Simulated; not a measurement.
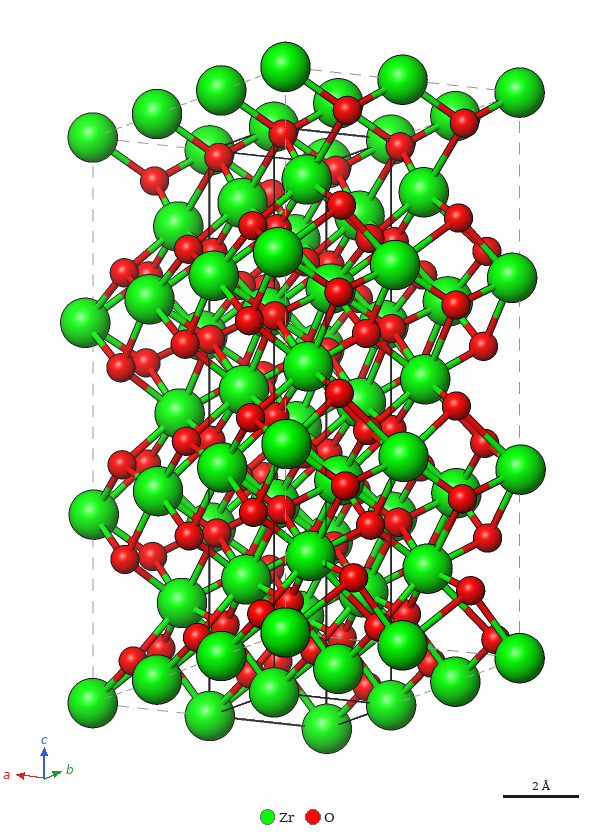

The figure gives a ball-and-stick picture of the atoms, viewed from a general direction. The unit cell (solid box) is repeated to 2×3×1 cells.

Zr6O11, a = 3.57 Å, b = 3.58 Å, c = 15.46 Å, α = 90.00°, β = 90.00°, γ = 90.00°.

Run with DFT PBEsol, scalar-relativistic, plane waves, PAW and these settings: a cutoff energy of 420 eV, a 10×10×4 grid in reciprocal space, Fermi-Dirac smearing of 0.026 eV, no spin polarisation.

Question: What is the electronic character?

Answer: A semiconductor at this level, with a gap of 0.36 eV on the k-mesh (the true edges may lie between mesh points, so the gap can be somewhat smaller).

Question: What is the pressure at this volume?

Answer: The computed pressure is 3.7 GPa (compressed: it would expand).

Provenance: a structure listed in the Materials Project. Later steps of the study changed the cell or its atoms. The program was used for an electronic-structure calculation on it.

At this level of theory the cell isn't at rest (forces up to 2.1 eV/Å), so its distances can differ from those at equilibrium, the more so the softer the solid.

Cost: the PBEsol single point behind this (17 atoms in its input) needed 1.9 min (wall time) on 4 threads of Intel Xeon at 2.7 GHz, with a peak memory of 2.4 GiB. The command was `dft run input.yaml --threads 4 --pin off --max-ram 9216MiB --backend cpu --events-out ev --progress --plain --runs-dir out`. The host was shared with other jobs. The program was a development build.
